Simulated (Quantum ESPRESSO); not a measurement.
System: MoTe$_{2}$, space group P6_3/mmc, 6 atoms in the cell. The cell is scaled at fixed shape and fractional positions. At 24.96 Å³/atom, a = 3.518 Å, c = 13.974 Å (hexagonal axes). Method: LDA, GBRV 1.5 LDA, no spin polarisation, no spin-orbit coupling, 9×9×2 k mesh, 612 eV cutoff (Quantum ESPRESSO).

At 24.96 Å³/atom the lowest conduction levels at the points plotted lie 0.93 eV (K), 0.93 eV (H), 2.83 eV (Γ) and 0.70 eV (the mesh minimum) above the valence top at Γ.

Question: How does each level move from 23.47 Å³/atom to 26.46 Å³/atom?

Answer: K stays within 0.03 eV, H falls by 0.04 eV, Γ falls by 0.39 eV and the mesh minimum rises by 0.09 eV. Straight lines against ln V have slopes of −0.3 eV at K, −0.3 eV at H, −3.2 eV at Γ and +0.7 eV at the mesh minimum.

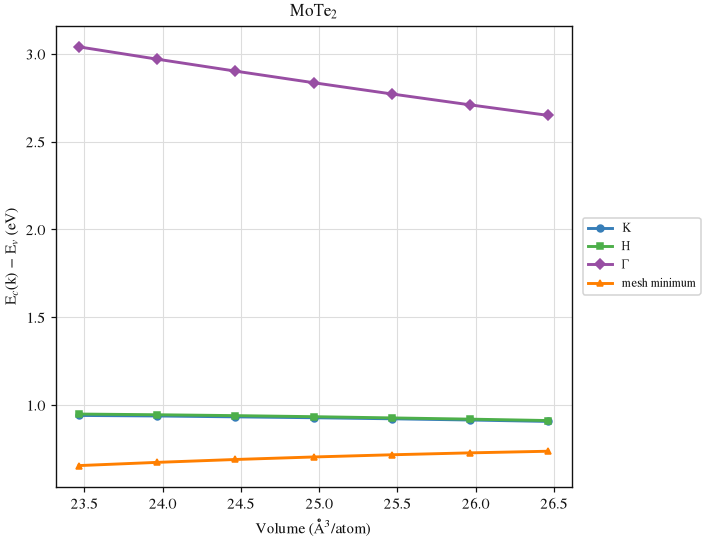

Lowest conduction level at each named k point, counted from the valence-band top at Γ, and the lowest one over the whole k mesh (the mesh minimum, which lies off these points).

| volume | K (eV) | H (eV) | Γ (eV) | mesh minimum (eV) | pressure (GPa) |
| --- | --- | --- | --- | --- | --- |
| 23.47 Å³/atom | 0.94 | 0.95 | 3.04 | 0.65 | 5.2 |
| 23.97 Å³/atom | 0.94 | 0.94 | 2.97 | 0.67 | 2.5 |
| 24.47 Å³/atom | 0.93 | 0.94 | 2.90 | 0.69 | 0.1 |
| 24.96 Å³/atom | 0.93 | 0.93 | 2.83 | 0.70 | −2.1 |
| 25.46 Å³/atom | 0.92 | 0.93 | 2.77 | 0.72 | −4.0 |
| 25.96 Å³/atom | 0.91 | 0.92 | 2.71 | 0.73 | −5.7 |
| 26.46 Å³/atom | 0.91 | 0.91 | 2.65 | 0.74 | −7.2 |

Spin-orbit coupling is left out, which matters for Te and Mo. LDA, GGA and most meta-GGA functionals understate gaps.

Wall time of the runs with 6 atoms in the input: LDA single point (6 runs), 59 to 65 s each on 2 MPI ranks of Arm Neoverse V1; LDA band structure, 2.3 min on 2 MPI ranks of Arm Neoverse V2. The times give a sense of scale, and aren't a controlled comparison. The hosts were shared with other jobs, which can slow a run. The version of Quantum ESPRESSO was 7.5.
